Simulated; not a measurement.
Single-point calculation, with input and output: Ta₁₆H₂N₁₆O (part 2 of 2)

The same run, continued: Ta₁₆H₂N₁₆O (slab, 35 atoms in the cell); DFT PBE, scalar-relativistic, plane waves, PAW, no spin polarisation; cutoff 420 eV, 4×3×1 k-mesh, Gaussian smearing of 0.1 eV. The structure derives from an entry of the Crystallography Open Database. It belongs to a series of runs on one base structure; here: the whole at its places in the relaxed adsorbed structure.

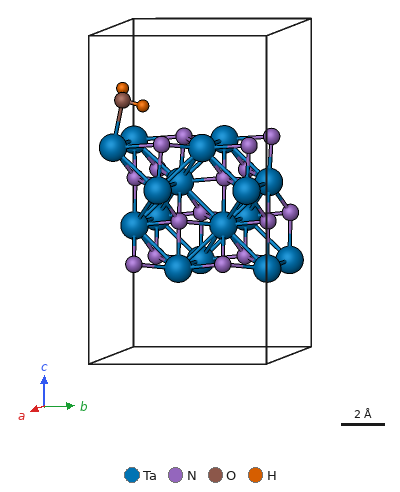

The input geometry (ball-and-stick view of the cell of the calculation, with the vacuum cut short, seen slightly off an axis).

### Output, continued
```
--- Forces (eV/Å), atoms counted from 1 ---
  atom   1  Ta     0.00466518     0.25918221     0.51739658
  atom   2  Ta    -0.00095374     0.23960541     0.50056144
  atom   3  Ta     0.00061925     0.23604404     0.47084868
  atom   4  Ta     0.00799526     0.24123130     0.50698985
  atom   5  N     -0.00755303    -0.48611536     0.48513307
  atom   6  N     -0.00453699    -0.50970891     0.51727856
  atom   7  N      0.00597250    -0.48268482     0.48985199
  atom   8  N      0.00260247    -0.51538099     0.49238856
  atom   9  Ta     0.01499975     0.15089667    -0.55121407
  atom  10  Ta    -0.05242510     0.26055783    -0.53637903
  atom  11  Ta    -0.01158834     0.14279207    -0.56110361
  atom  12  Ta     0.04775512     0.25008228    -0.51999174
  atom  13  N      0.00588526     0.01465963    -0.39622921
  atom  14  N     -0.00807423     0.10795283    -0.49722695
  atom  15  N     -0.01537282     0.02037257    -0.38984837
  atom  16  N      0.01094245     0.07076888    -0.53090896
  atom  17  Ta     0.00140290    -0.00020688     0.00537727
  atom  18  Ta    -0.00008120     0.00153946    -0.00306816
  atom  19  Ta     0.00081309     0.00129959    -0.00260843
  atom  20  Ta     0.00229946    -0.00009376    -0.00408555
  atom  21  N     -0.00213282    -0.00081369     0.00121792
  atom  22  N     -0.00112186    -0.00056480     0.00240521
  atom  23  N     -0.00026296    -0.00373692     0.00097563
  atom  24  N     -0.00166585     0.00214712     0.00041903
  atom  25  Ta     0.00445194    -0.00016750    -0.00572090
  atom  26  Ta     0.00482189     0.00137702    -0.00440537
  atom  27  Ta     0.00140799    -0.00792159    -0.00137701
  atom  28  Ta    -0.00269245     0.00115656    -0.00128410
  atom  29  N     -0.00419437     0.00649536     0.00119525
  atom  30  N     -0.00121541    -0.00315214     0.00153227
  atom  31  N      0.00110699     0.00324087     0.00012891
  atom  32  N     -0.00051309     0.00091065     0.00810556
  atom  33  O     -0.00184234    -0.01119898     0.00018482
  atom  34  H     -0.00382043     0.00802545     0.00194693
  atom  35  H      0.00231080     0.00143212     0.00136704
  max |Σ_I F_I| component: 1.47e-4 eV/Å
--- Band table (eV; the first three rows and the last of 7) ---
  k-point 0: bands = ["-64.9918", "-64.9630", "-64.9598", "-64.9288", "-64.9265", "-64.9059", "-64.8657", "-64.8105", "-64.7081", "-64.6690", "-64.6074", "-64.5702", "-64.5259", "-64.5012", "-64.4919", "-64.4695", "-31.9759", "-31.9596", "-31.8531", "-31.8356", "-31.7663", "-31.7602", "-31.7515", "-31.7280", "-31.7051", "-31.6886", "-31.6793", "-31.6231", "-31.6034", "-31.5920", "-31.5871", "-31.5775", "-31.5758", "-31.5135", "-31.5050", "-31.4919", "-31.3783", "-31.3559", "-31.3405", "-31.3310",
      "-31.3105", "-31.3061", "-31.2368", "-31.2296", "-31.2133", "-31.1986", "-31.1756", "-31.1467", "-31.0978", "-31.0820", "-31.0306", "-30.9767", "-30.9664", "-30.9651", "-30.9573", "-30.9518", "-30.9488", "-30.9415", "-30.9361", "-30.9015", "-30.8705", "-30.8240", "-30.7080", "-30.6680", "-19.8202", "-13.3901", "-12.3208", "-11.9876", "-11.9244", "-11.8356", "-11.8346", "-11.7150", "-11.7123", "-11.4878", "-11.1302", "-11.0601", "-10.9284", "-10.9209", "-10.7030", "-10.5633",
      "-10.5439", "-7.6629", "-4.6507", "-4.3722", "-3.9427", "-3.9309", "-3.8962", "-3.5078", "-3.2929", "-3.2720", "-3.2181", "-3.0895", "-3.0650", "-2.8568", "-2.7298", "-2.7032", "-2.6351", "-2.4411", "-2.3053", "-2.3030", "-1.9631", "-1.7507", "-1.7497", "-1.6773", "-1.3987", "-1.3679", "-1.3048", "-1.2590", "-1.1772", "-1.1683", "-1.1490", "-0.9118", "-0.8992", "-0.8885", "-0.7495", "-0.6330", "-0.6194", "-0.3765", "-0.3302", "-0.3139",
      "-0.2039", "-0.1302", "-0.1129", "-0.1112", "0.0858", "0.1306", "0.2422", "0.4052", "0.6186", "0.6851", "0.7261", "0.9549", "1.0322", "1.1780", "1.4446", "1.4825", "1.6497", "1.9660", "2.3140", "2.3494", "2.7233", "2.9617", "3.0403", "3.0434", "3.3572", "3.5911", "3.8576", "3.9997", "4.0253", "4.0277", "4.2261", "4.2446", "4.3147", "4.4309", "4.6766", "4.9030", "5.2084", "5.4243", "5.4285", "5.5637",
      "5.7245", "5.8992", "5.9137", "5.9538", "6.1824", "6.2438", "6.4735", "6.4822", "6.5519", "6.5615", "6.6174", "6.6359", "6.6926", "6.8658", "6.9078", "6.9330", "7.0230", "7.0591", "7.1380", "7.1702", "7.4032", "7.5516", "7.5831"]
  k-point 1: bands = ["-64.9918", "-64.9627", "-64.9602", "-64.9288", "-64.9265", "-64.9059", "-64.8657", "-64.8106", "-64.7081", "-64.6690", "-64.6075", "-64.5702", "-64.5255", "-64.5015", "-64.4920", "-64.4695", "-31.9736", "-31.9569", "-31.8432", "-31.7938", "-31.7775", "-31.7611", "-31.7536", "-31.7295", "-31.7037", "-31.7014", "-31.6832", "-31.6393", "-31.6092", "-31.6050", "-31.5848", "-31.5668", "-31.5661", "-31.5557", "-31.5135", "-31.5018", "-31.3589", "-31.3405", "-31.3336", "-31.3279",
      "-31.3207", "-31.3032", "-31.2328", "-31.2303", "-31.2165", "-31.1976", "-31.1771", "-31.1498", "-31.0917", "-31.0483", "-31.0226", "-30.9907", "-30.9749", "-30.9705", "-30.9677", "-30.9527", "-30.9489", "-30.9432", "-30.9348", "-30.8899", "-30.8712", "-30.8317", "-30.7026", "-30.6720", "-19.8202", "-13.1448", "-12.5406", "-12.1550", "-11.8578", "-11.8234", "-11.8193", "-11.7156", "-11.7125", "-11.3875", "-11.1927", "-11.0121", "-10.9261", "-10.9186", "-10.7667", "-10.5874",
      "-10.5398", "-7.6621", "-4.4035", "-4.3133", "-3.9423", "-3.8984", "-3.8267", "-3.8125", "-3.6670", "-3.6497", "-3.2703", "-3.1455", "-3.0321", "-3.0180", "-2.8046", "-2.7461", "-2.7250", "-2.5169", "-2.4935", "-2.3442", "-2.1307", "-1.6345", "-1.5480", "-1.5327", "-1.2588", "-1.1930", "-1.1672", "-1.1152", "-1.1097", "-1.0095", "-0.9957", "-0.7349", "-0.6727", "-0.6532", "-0.5563", "-0.5229", "-0.4681", "-0.4425", "-0.2702", "-0.2400",
      "-0.2289", "-0.1496", "-0.1425", "0.0355", "0.0619", "0.1459", "0.1690", "0.3998", "0.4090", "0.4223", "0.5964", "0.9796", "1.0552", "1.0957", "1.9473", "1.9836", "1.9980", "2.2722", "2.4226", "2.4297", "2.7069", "2.7796", "2.8903", "2.9131", "3.3848", "3.4900", "3.6984", "3.7379", "3.7450", "3.9044", "4.3546", "4.3689", "4.4043", "4.4755", "4.5085", "4.9508", "5.0738", "5.0924", "5.1186", "5.4096",
      "5.4851", "5.5884", "5.7710", "5.9388", "6.0524", "6.2485", "6.3651", "6.4553", "6.5894", "6.6450", "6.6670", "6.6731", "6.7213", "6.8394", "6.8617", "6.8960", "7.1569", "7.1799", "7.1932", "7.2536", "7.3787", "7.3973", "7.4563"]
  k-point 2: bands = ["-64.9908", "-64.9580", "-64.9550", "-64.9337", "-64.9314", "-64.9004", "-64.8713", "-64.8115", "-64.7039", "-64.6733", "-64.6023", "-64.5754", "-64.5209", "-64.4970", "-64.4965", "-64.4741", "-31.8870", "-31.8721", "-31.8282", "-31.8041", "-31.7476", "-31.7361", "-31.7277", "-31.7155", "-31.6807", "-31.6766", "-31.6523", "-31.6076", "-31.5912", "-31.5872", "-31.5801", "-31.5301", "-31.5232", "-31.5149", "-31.4972", "-31.4704", "-31.3754", "-31.3658", "-31.3641", "-31.3558",
      "-31.3061", "-31.2911", "-31.2830", "-31.2601", "-31.2310", "-31.2186", "-31.1997", "-31.1743", "-31.0659", "-31.0652", "-31.0590", "-31.0371", "-31.0251", "-31.0204", "-30.9749", "-30.9653", "-30.9564", "-30.9430", "-30.9378", "-30.9096", "-30.8997", "-30.8334", "-30.7931", "-30.7513", "-19.8201", "-13.1562", "-12.1916", "-12.0547", "-12.0065", "-11.8897", "-11.8043", "-11.7832", "-11.7112", "-11.4225", "-11.0663", "-11.0294", "-11.0251", "-10.9284", "-10.7310", "-10.6094",
      "-10.5609", "-7.6621", "-4.3595", "-4.3240", "-3.7257", "-3.7070", "-3.6845", "-3.3523", "-3.3155", "-3.2672", "-3.1877", "-3.0103", "-2.9373", "-2.8380", "-2.6554", "-2.5883", "-2.4955", "-2.4305", "-2.3361", "-2.3261", "-2.0557", "-1.9638", "-1.6776", "-1.6712", "-1.5443", "-1.4623", "-1.3451", "-1.3152", "-1.2762", "-1.0627", "-0.9752", "-0.9666", "-0.9323", "-0.9101", "-0.7963", "-0.7467", "-0.5809", "-0.4361", "-0.3758", "-0.2644",
      "-0.2433", "-0.1545", "-0.1054", "0.0109", "0.0532", "0.0772", "0.2596", "0.2718", "0.2980", "0.3940", "0.5945", "0.5986", "1.2947", "1.6390", "1.7904", "1.8631", "2.0743", "2.1073", "2.3722", "2.4466", "2.5564", "2.8356", "2.8992", "3.0074", "3.1800", "3.6420", "3.7642", "3.7791", "3.8080", "3.8907", "3.9867", "4.1282", "4.2636", "4.4814", "4.7390", "5.0050", "5.0291", "5.0949", "5.2102", "5.3472",
      "5.4213", "5.6827", "5.7462", "5.8949", "6.0431", "6.1667", "6.3688", "6.4362", "6.4914", "6.5324", "6.5490", "6.6063", "6.7490", "6.7987", "6.8995", "6.9584", "7.1323", "7.1532", "7.1783", "7.2277", "7.2771", "7.3493", "7.4216"]
  k-point 6: bands = ["-64.9898", "-64.9460", "-64.9456", "-64.9437", "-64.9428", "-64.8902", "-64.8815", "-64.8125", "-64.6977", "-64.6794", "-64.5931", "-64.5847", "-64.5099", "-64.5078", "-64.4872", "-64.4837", "-31.7931", "-31.7650", "-31.7530", "-31.7397", "-31.7255", "-31.7128", "-31.7065", "-31.6802", "-31.6707", "-31.6662", "-31.6429", "-31.6067", "-31.5960", "-31.5781", "-31.5676", "-31.5504", "-31.5241", "-31.4950", "-31.4771", "-31.4512", "-31.3740", "-31.3691", "-31.3416", "-31.3358",
      "-31.3020", "-31.2852", "-31.2816", "-31.2694", "-31.2492", "-31.2445", "-31.2271", "-31.2219", "-31.1286", "-31.1234", "-31.1182", "-31.0662", "-31.0254", "-31.0019", "-30.9952", "-30.9906", "-30.9709", "-30.9674", "-30.9565", "-30.9317", "-30.9076", "-30.8905", "-30.8501", "-30.8350", "-19.8200", "-12.6699", "-12.4229", "-12.2187", "-11.9921", "-11.8566", "-11.8432", "-11.7609", "-11.7060", "-11.2927", "-11.1631", "-11.0621", "-10.9589", "-10.9087", "-10.7852", "-10.6867",
      "-10.5550", "-7.6602", "-4.3389", "-3.7968", "-3.5769", "-3.4944", "-3.3625", "-3.3550", "-3.2772", "-3.2042", "-2.9354", "-2.8996", "-2.8912", "-2.8211", "-2.7332", "-2.6825", "-2.4524", "-2.3504", "-2.3256", "-2.2210", "-2.0823", "-2.0122", "-1.9418", "-1.7533", "-1.6240", "-1.4788", "-1.4135", "-1.3736", "-1.3623", "-1.1882", "-1.1778", "-1.0487", "-0.8367", "-0.7438", "-0.7269", "-0.7053", "-0.5116", "-0.4515", "-0.4128", "-0.2819",
      "-0.2262", "-0.1696", "-0.1438", "-0.1094", "-0.0532", "0.0093", "0.1347", "0.2860", "0.2946", "0.3730", "0.4592", "0.6599", "1.5915", "1.7765", "1.9719", "2.1943", "2.2790", "2.3952", "2.4479", "2.5506", "2.7254", "2.7574", "2.7909", "2.9034", "3.0148", "3.2714", "3.5034", "3.5096", "3.5549", "3.5834", "3.6326", "4.1240", "4.5913", "4.6750", "4.7399", "4.8032", "4.8315", "4.9839", "5.0945", "5.2026",
      "5.3502", "5.4585", "5.5948", "5.7738", "5.8750", "5.9742", "6.0445", "6.1126", "6.1917", "6.2333", "6.3392", "6.5290", "6.5824", "6.6745", "6.8153", "6.8651", "6.9976", "7.0772", "7.1070", "7.1729", "7.2309", "7.3114", "7.3632"]
```

### Key numbers

| quantity | value |
| --- | --- |
| outcome | converged |
| electrons treated | 296 |
| free energy | −165679.1735 eV |
| work function, top face | 2.78 eV |
| work function, bottom face | 4.19 eV |
| Fermi energy | 3.705 eV |
| gap on the k-point mesh | none (metallic) |
| work function (upper face) | 2.78 eV |
| largest force (length of the vector) | 0.726 eV/Å |
| hardware | 4 threads of Arm Neoverse V2, 24 GiB of memory available, shared host |
| wall time | 56 s (CPU time 3.7 min) |
| peak memory | 4 GiB |

### Notes

Spin–orbit coupling is left out, which matters for Ta.
